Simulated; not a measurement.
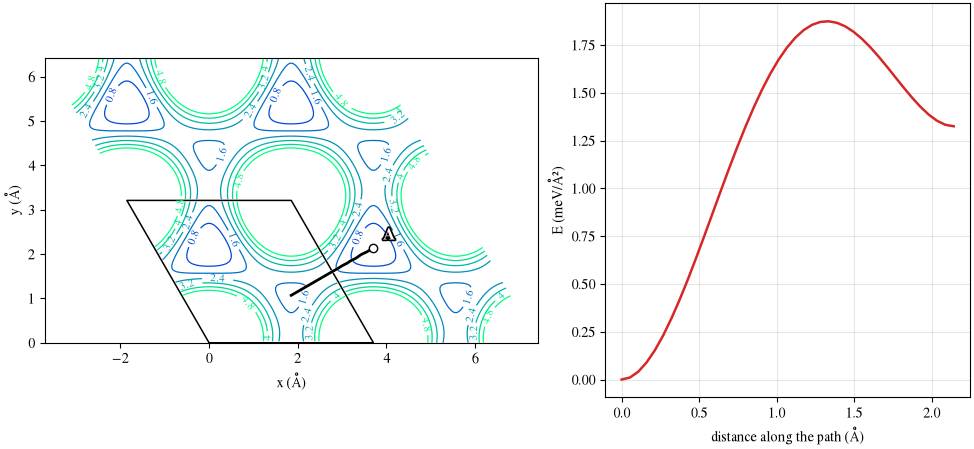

A bilayer of two PtSe₂ sheets (1T type) (6 atoms in the cell). The upper layer of a bilayer is slid over the lower one; relaxed at each slide: nothing; the origin of the map has Se4 above Se3; the distance between the facing planes is held at 3.11 Å. Places are given modulo a cell vector. The map is drawn in real space over the plane of the slide. Grid: 6 × 6 points; 10 points were computed and 26 follow by symmetry. Energies: meV/Å², counted from the lowest grid point. At a held distance the lowest stacking need not be the one that binds best once the distance relaxes. Theory: DFT PBE+D3(BJ), scalar-relativistic, plane waves, PAW. Settings: cutoff 420 eV, k-mesh 9×9×1, gaussian smearing 0.05 eV, no spin polarisation.

In the figure: contour lines labelled in meV/Å² (none above 4.8), a line along the lowest path, the outline of one cell of the 2 × 2 shown, the energy along the path at the right, the start A. Between grid points the surface is interpolated.

> Describe the path and its barrier.

The easiest path leads from the well at (2/6, 4/6) of the cell vectors to the well at (4/6, 2/6) of the cell vectors, about 1.3 meV/Å² higher. Its highest point lies about 1.9 meV/Å² above the bottom of the first well on the interpolated surface, at about (0.92, 0.46) of the cell vectors. Seen from the upper well the barrier is about 0.55 meV/Å². This is the barrier on the constrained surface; relaxing the other coordinates would change it.

PAW datasets: the set soft_1.

Timing: the run behind this (6 atoms in its input) needed 4.3 min of wall time on 2 threads of Arm Neoverse V2. The command was `dft run input.yaml --threads 2 --pin off --max-ram 6144MiB --backend cpu --events-out ev --progress --plain --runs-dir out`. The host was shared, and the program was a development build.
